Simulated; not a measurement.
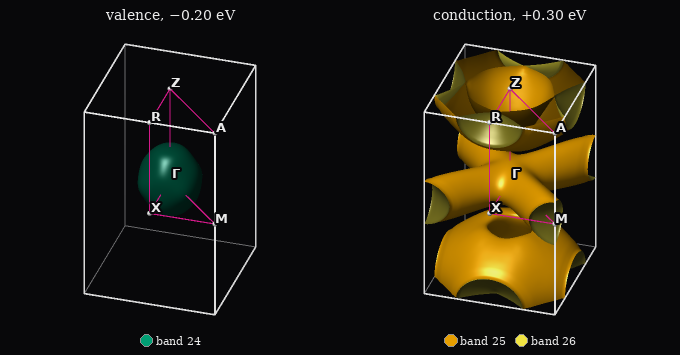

TiO₂ in space group P4_2/mnm: constant-energy surfaces at both band edges (energies from each edge).

All numbers here come from DFT PBEsol, scalar-relativistic, plane waves, PAW; levels and slopes on a dense k mesh at the converged density. No spin polarisation. k mesh for the levels: 20×20×30. The geometry was not relaxed.

Masses come from a second pass at points close to the extrema; at the energies drawn a band may no longer be parabolic.

Is the gap direct or indirect, and how large does the calculation make it?

The gap is direct, 1.86 eV at this level of theory (semilocal functionals give gaps that are too small, and can reorder valleys that lie close). Another valley lies within 0.05 eV of an edge.

Give the valleys and their effective masses.

Valence band (extrema up to 0.20 eV from the edge): one maximum at Γ, principal masses 2.54, 2.54 and 4.23 mₑ. Band 24 forms the valence edge.
Conduction band (extrema up to 0.30 eV from the edge): one minimum at Γ, principal masses 0.55, 1.12 and 1.12 mₑ; two equivalent minima at R, 0.03 eV above the edge, two bands meeting there; one minimum at M, 0.04 eV above the edge, two bands meeting there. Band 25 forms the conduction edge; band 26 begins 0.03 eV higher (at R).

Where one band's surface lies inside another's, the outer one hides all or part of it.

Cost: 17 s on 2 threads of AMD EPYC 9R45 (Zen 5), with other jobs on the host, peak memory 1.1 GiB.
